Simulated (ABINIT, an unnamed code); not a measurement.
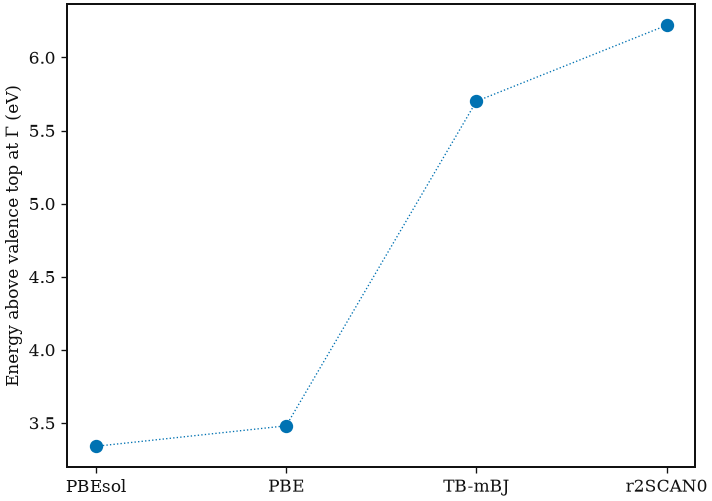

Lowest conduction level at Γ, counted from the valence-band top at Γ, by several methods on one cell of wurtzite MgO, space group P6_3mc, 4 atoms in the cell; a = 3.308 Å, c = 4.983 Å (hexagonal axes). All runs are without spin-orbit coupling and carry no moments.

```
 method  program  Γ (eV)
 PBEsol  unnamed    3.34
    PBE  unnamed    3.48
 TB-mBJ   ABINIT    5.70
r2SCAN0  unnamed    6.22
```

Q: One method is left out: PBE0. Predict its row. It was run as: PBE0, unnamed-code PAW, 6×6×4 k mesh, 420 eV cutoff, Fermi-Dirac smearing of 0.05 eV (unnamed code).

A: PBE0 gives 5.79 eV at Γ, which is +2.31 eV from PBE at Γ.

Q: How do the methods rank at Γ?

A: From low to high: PBEsol 3.34, PBE 3.48, TB-mBJ 5.70, PBE0 5.79, r2SCAN0 6.22 eV. Too close to rank are TB-mBJ against PBE0 (different programs, potentials, meshes and cutoffs).

Settings. PBEsol: unnamed-code PAW, 9×9×6 k mesh, 420 eV cutoff, Fermi-Dirac smearing of 0.05 eV (unnamed code). PBE: unnamed-code PAW, 9×9×6 k mesh, 420 eV cutoff, Fermi-Dirac smearing of 0.05 eV (unnamed code). TB-mBJ: JTH PAW LDA v2.0, 8×8×5 k mesh, 762 eV cutoff, Fermi-Dirac smearing of 0.05 eV (ABINIT 10.8.3 (patched build)). r2SCAN0: r2SCAN0 with D4 dispersion, unnamed-code PAW, 5×5×3 k mesh, 500 eV cutoff, Gaussian smearing of 0.1 eV (unnamed code).

These are five of the 10 methods that were run on this cell. The runs come from different programs and meshes, which adds differences of its own. The usual form of MgO is rocksalt. PBEsol, TB-mBJ, PBE0 and r2SCAN0: the PAW data sets were made with another functional. LDA, GGA and most meta-GGA functionals understate gaps. TB-mBJ: the constant c of TB-mBJ comes from the pseudo density here, which moves gaps by up to 0.3 eV between sets of potentials. PBE0: the k mesh is thin for exact exchange. r2SCAN0: the k mesh is coarse, so the values aren't converged, least of all with exact exchange.

Time and hardware (inputs of 4 atoms): PBEsol single point in the unnamed code, 2.9 s on one thread; PBE band structure in the unnamed code, 9.9 s on one thread; PBE0 band structure in the unnamed code, 24 s on one NVIDIA H100 GPU, with 2 threads. The times give a sense of scale, and aren't a controlled comparison. The hosts were shared, and the unnamed code was a development build.
